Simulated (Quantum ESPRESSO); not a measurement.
**A series of single points on SnTe**

System: SnTe (Pm-3m, 2 atoms in the cell).
Method: Kohn-Sham DFT of a periodic cell, PBE, SSSP 1.3 efficiency PBE, no spin polarisation (Quantum ESPRESSO 7.5).

The 7 runs differ only in the geometry, by an even scaling of the cell at fixed fractional positions. The structure derives from a Materials Project entry.

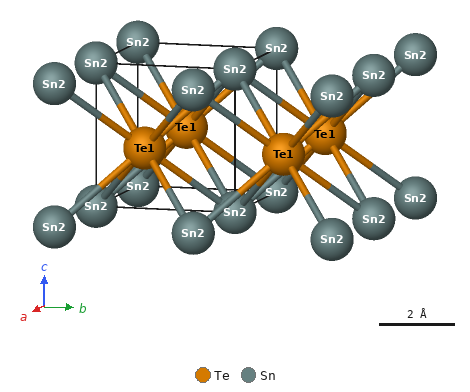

Figure 1. The structure of run 4 (ball-and-stick view of the cell of the calculation, repeated 2 × 2 × 1, seen slightly off an axis; atoms are numbered from 1 in the order of the input).

### Input of run 4
```
&CONTROL
  calculation = 'scf'
  prefix = 'pwscf'
  outdir = './tmp'
  pseudo_dir = './pseudo'
  tprnfor = .true.
  tstress = .true.
  disk_io = 'nowf'
/
&SYSTEM
  ibrav = 0
  nat = 2
  ntyp = 2
  ecutwfc = 60
  ecutrho = 480
  nbnd = 16
  occupations = 'smearing'
  smearing = 'fd'
  degauss = 0.00367493
/
&ELECTRONS
  conv_thr = 4d-10
  electron_maxstep = 120
  mixing_beta = 0.5
/
ATOMIC_SPECIES
Te   127.6000 Te_pbe_v1.uspp.F.UPF
Sn   118.7100 Sn_pbe_v1.uspp.F.UPF
CELL_PARAMETERS angstrom
   3.9047000000    0.0000000000    0.0000000000
   0.0000000000    3.9047000000    0.0000000000
   0.0000000000    0.0000000000    3.9047000000
ATOMIC_POSITIONS crystal
Te     0.5000000000    0.5000000000    0.5000000000
Sn     0.0000000000    0.0000000000    0.0000000000
K_POINTS automatic
7 7 7 0 0 0
```

Command:
```bash
OMP_NUM_THREADS=1 pw.x -in pw.in > pw.out
```

Lattice vectors (Å) and fractional positions of run 4:
```
   3.904700    0.000000    0.000000
   0.000000    3.904700    0.000000
   0.000000    0.000000    3.904700
Te  0.500000  0.500000  0.500000
Sn  0.000000  0.000000  0.000000
```

Run 5 differs from it as follows:
```diff
-   3.9047000000    0.0000000000    0.0000000000
-   0.0000000000    3.9047000000    0.0000000000
-   0.0000000000    0.0000000000    3.9047000000
+   3.9305596940    0.0000000000    0.0000000000
+   0.0000000000    3.9305596940    0.0000000000
+   0.0000000000    0.0000000000    3.9305596940
```

### Results, with one run withheld

```tsv
run	volume per atom (Å³)	free energy per atom, from the lowest run given (meV)	pressure (GPa)
1	27.981	2.97	1.29
2	28.576	0.00	0.33
3	29.172	0.30	−0.49
4	29.767	3.38	−1.17
5	30.362	?	?
6	30.958	16.37	−2.27
7	31.553	25.62	−2.71
```

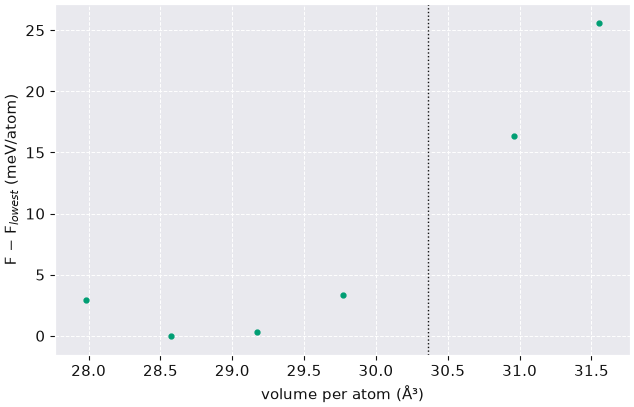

Figure 2. Free energy per atom of the runs given; the dotted line marks run 5.

Estimate the energy of run 5 from the others.

A cubic polynomial in V^(−2/3) (the Birch–Murnaghan form), fitted to the 6 runs given, misses them by at most 0.01 meV per atom. With x = V^(−2/3) − 0.10445 Å⁻², it reads F = 2.403 − 2683.6 x + 6.6484e+05 x² + 8.0198e+06 x³ (meV per atom). At run 5 it gives 8.85 meV per atom, and the run itself gives 8.86. The slope of the fit gives a pressure −dF/dV of −1.76 GPa there, and the run prints −1.76 GPa. The fit has its minimum at 28.813 Å³ per atom, where V d²F/dV² gives 39.8 GPa: the bulk modulus at this level, since symmetry fixes the shape and the positions.

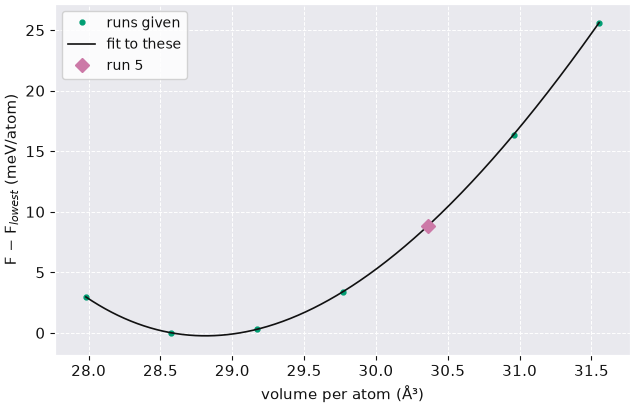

Figure 3. The fit and the withheld run.

### Some lines of the output (run 5)
```
[...]
     total energy              =    -189.54341073 Ry
     total energy              =    -189.72649399 Ry
     total energy              =    -189.74644557 Ry
     total energy              =    -189.74722286 Ry
     total energy              =    -189.74731344 Ry
     total energy              =    -189.74735607 Ry
     total energy              =    -189.74737999 Ry
     total energy              =    -189.74738043 Ry
     total energy              =    -189.74738042 Ry
     the Fermi energy is     8.0675 ev
!    total energy              =    -189.74738043 Ry
     The total energy is F=E-TS. E is the sum of the following terms:
     Computing stress (Cartesian axis) and pressure
          total   stress  (Ry/bohr**3)                   (kbar)     P=      -17.65
```

Time and hardware: 7 timed runs behind this (PBE single point; inputs of 2 atoms) took 22 to 29 s of wall time each (median 26 s), on one thread of Arm Neoverse V1. The hosts were shared with other jobs, which can slow a run.
